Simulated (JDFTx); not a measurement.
## Energy of TiCo along an even scaling of the cell

System: TiCo (Pm-3m, 2 atoms in the cell).
Method: Kohn-Sham DFT of a periodic cell, PBEsol, PseudoDojo-SR-PBEsol-0.4.1-standard, spin-polarised (JDFTx 1.7.0 (patched build)).

The 7 runs differ only in the geometry, by an even scaling of the cell at fixed fractional positions. The structure derives from a Materials Project entry.

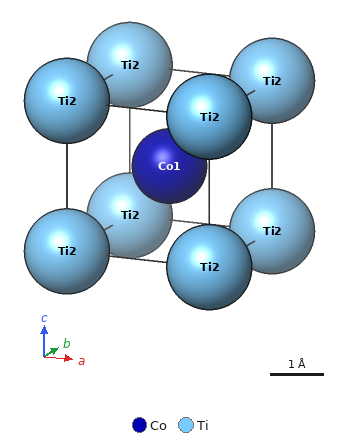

Figure 1. The structure of run 4 (spheres-only view of the cell of the calculation, seen slightly off an axis; atoms are numbered from 1 in the order of the input). An atom can appear more than once, as a periodic image.

**Input of run 4**
```
lattice \
    5.6429319488     0.0000000000     0.0000000000 \
    0.0000000000     5.6429319488     0.0000000000 \
    0.0000000000     0.0000000000     5.6429319488
coords-type Lattice
ion Co     0.5000000000     0.5000000000     0.5000000000 1
ion Ti     0.0000000000     0.0000000000     0.0000000000 1

ion-species pseudo/Co.upf
ion-species pseudo/Ti.upf
elec-cutoff 48 384
elec-ex-corr gga-PBEsol
kpoint-folding 9 9 9
elec-smearing Fermi 0.0018374661
elec-n-bands 23
spintype z-spin
initial-magnetic-moments Co 2 Ti 1
elec-initial-magnetization 3 no
electronic-SCF nIterations 100 energyDiffThreshold 1e-09
electronic-minimize nIterations 30 energyDiffThreshold 1e-7
forces-output-coords Cartesian

dump-name run.$VAR
dump End Ecomponents EigStats BandEigs Kpoints Forces Stress ElecDensity Dtot
```

Command:
```bash
jdftx -c 1 -i TiCo.in -o TiCo.out
```

Lattice vectors (Å) and fractional positions of run 4:
```
   2.986111    0.000000    0.000000
   0.000000    2.986111    0.000000
   0.000000    0.000000    2.986111
Co  0.500000  0.500000  0.500000
Ti  0.000000  0.000000  0.000000
```

Run 6 differs from it as follows:
```diff
-    5.6429319488     0.0000000000     0.0000000000 \
-    0.0000000000     5.6429319488     0.0000000000 \
-    0.0000000000     0.0000000000     5.6429319488
+    5.7171895691     0.0000000000     0.0000000000 \
+    0.0000000000     5.7171895691     0.0000000000 \
+    0.0000000000     0.0000000000     5.7171895691
```

**Results, with one run withheld**

| run | volume per atom (Å³) | free energy per atom, from the lowest run given (meV) | pressure (GPa) |
| --- | --- | --- | --- |
| 1 | 12.515 | 0.67 | 2.39 |
| 2 | 12.781 | 0.00 | −1.59 |
| 3 | 13.047 | 5.58 | −5.14 |
| 4 | 13.313 | 16.69 | −8.27 |
| 5 | 13.580 | 32.70 | −11.02 |
| 6 | 13.846 | ? | ? |
| 7 | 14.112 | 77.18 | −15.63 |

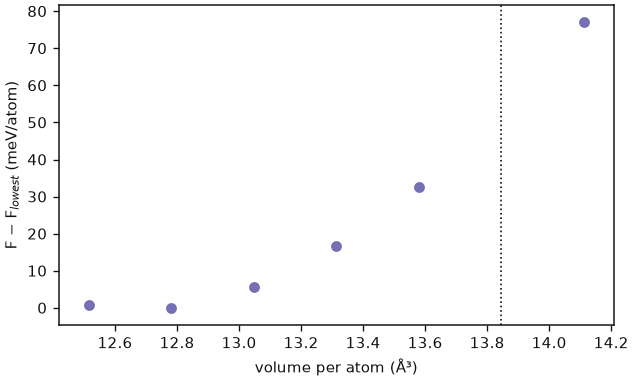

Figure 2. Free energy per atom of the runs given; the dotted line marks run 6.

Estimate the energy of run 6 from the others.

A cubic polynomial in V^(−2/3) (the Birch–Murnaghan form), fitted to the 6 runs given, misses them by at most 0.02 meV per atom. With x = V^(−2/3) − 0.17897 Å⁻², it reads F = 11.666 − 4849.7 x + 4.7731e+05 x² + 1.0517e+06 x³ (meV per atom). At run 6 it gives 53.03 meV per atom, and the run itself gives 53.03. The slope of the fit gives a pressure −dF/dV of −13.44 GPa there, and the run prints −13.46 GPa. The fit has its minimum at 12.673 Å³ per atom, where V d²F/dV² gives 188 GPa: the bulk modulus at this level, since symmetry fixes the shape and the positions.

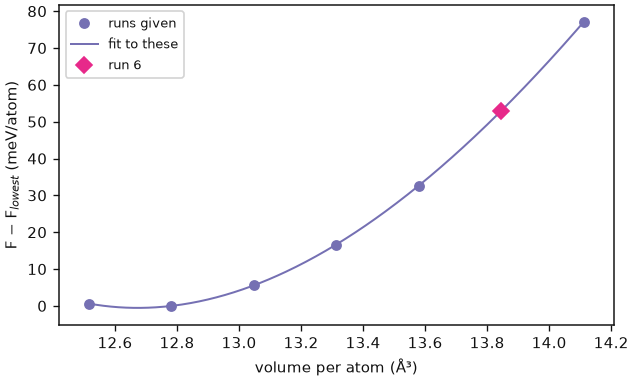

Figure 3. The fit and the withheld run.

**Some lines of the output (run 6)**
```
[...]
unit cell volume = 186.874
     Etot =     -200.7331645393949202
        F =     -200.7338847419418073
	HOMO-LUMO gap: +0.000325
	Optical gap  : +0.003816 at state 28 ( [ +0.222222 +0.333333 +0.333333 ] spin 1 )
```

Time and hardware: 7 timed runs behind this (PBEsol equation of state; inputs of 2 atoms) took 9.2 to 11 min of wall time each (median 10 min), on one thread of Intel Xeon at 2.5 GHz (Skylake/Cascade Lake). The hosts were shared, so the times are rough.
